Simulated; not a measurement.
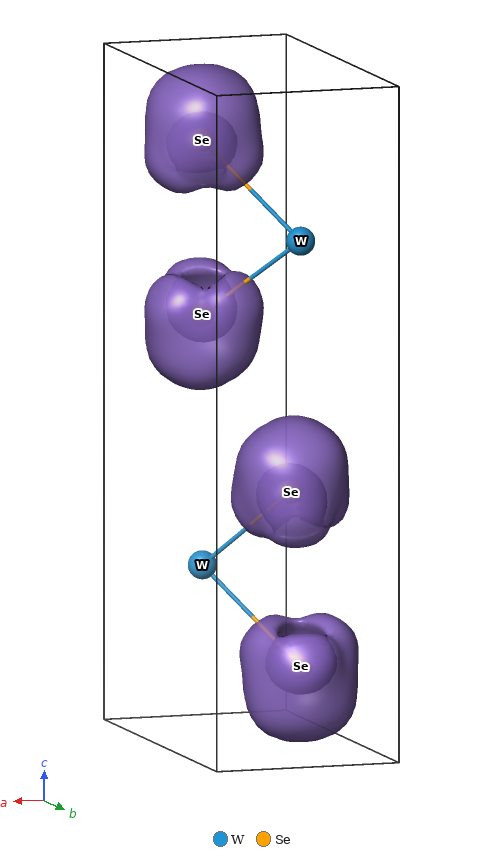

Figure 1: WSe₂. Isosurface of the ELF at 0.7 (purple), seen at an oblique angle. Only the valence region is drawn (cores and ρ < 0.01 e/Å³ removed). Sticks mark near contacts.

Space group P1; changed on purpose from its base cell (atom 3 (Se) moved +0.180 A along Cartesian [1 -1 0]); not relaxed (largest force 1.8 eV/Å).

Computed with DFT PBEsol, scalar-relativistic, plane waves, PAW.

Core electrons are frozen (PAW), and the valence fields are smoothed inside the atomic spheres.

> Identify the bonds, lone pairs and shells in this picture.

At this value the surface marks out four regions wrapped around Se (the valence shell of each), counted in one cell of 6 atoms. Regions shared between cells count once. Profiles from the grid: W–Se (2.40 Å): the ELF is about 0.55 at the midpoint. W–Se (2.53 Å): the ELF is about 0.55 at the midpoint.

The PBEsol single point behind this (6 atoms in its input) took 51 s of wall time on 2 threads of Arm Neoverse V2, with a peak memory of 0.87 GiB. The host was shared, and the program was a development build.
